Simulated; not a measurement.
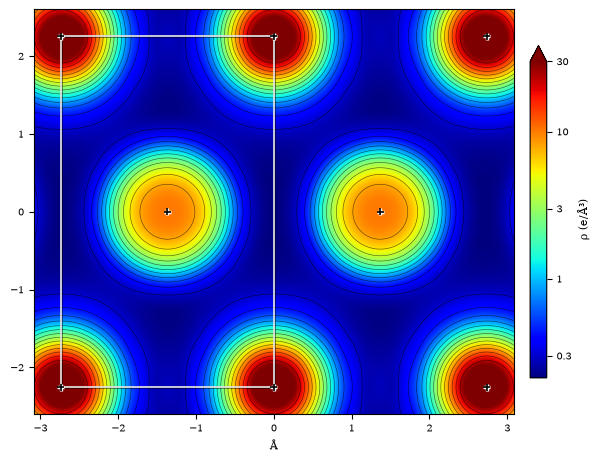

The valence charge density (pseudo) on a plane through atoms (crosses mark nuclei in the plane).

Theory: Kohn-Sham DFT of a periodic cell, PBEsol, built-in PAW.

Candidates:
A. TiNb, a = 3.28 Å, b = 4.64 Å, c = 4.65 Å, α = 90.00°, β = 90.00°, γ = 90.00°. Space group Cmmm; a cell that goes back to a database of computed crystals (as listed there, or changed since), not necessarily the ambient phase; computed pressure about −6 GPa in this cell.
B. TiNi, a = 2.74 Å, b = 2.74 Å, c = 3.58 Å, α = 90.00°, β = 90.00°, γ = 90.00°. Space group P4/mmm; a cell that goes back to a database of computed crystals (as listed there, or changed since), not necessarily the ambient phase; computed pressure about −6 GPa in this cell.
C. Te, a = 4.55 Å, b = 4.55 Å, c = 5.00 Å, α = 90.00°, β = 90.00°, γ = 120.00°. Space group R-3m; a cell that goes back to a database of computed crystals (as listed there, or changed since), not necessarily the ambient phase; computed pressure about 2 GPa in this cell.

Question: Which candidate gave the map?

Answer: Candidate B: TiNi on the (101̄) plane of the conventional cell, which holds Ni and Ti. Ti–Ni (2.64 Å): ρ is about 0.27 e/Å³ halfway. Ti–Ti (2.74 Å): ρ at the midpoint is about 0.21 e/Å³.

Timing: 3 timed runs behind this (PBEsol single point) took 1.7 to 4.3 s of wall time each, on 1 to 2 threads of Intel Xeon Platinum 8259CL (Skylake/Cascade Lake) or Intel Xeon at 2.3 GHz. Launch command of the longest: `dft run input.yaml --threads 1 --pin off --max-ram 3584MiB --backend cpu --events-out ev --progress --plain --runs-dir out`. The hosts were shared with other jobs. The program was a development build.
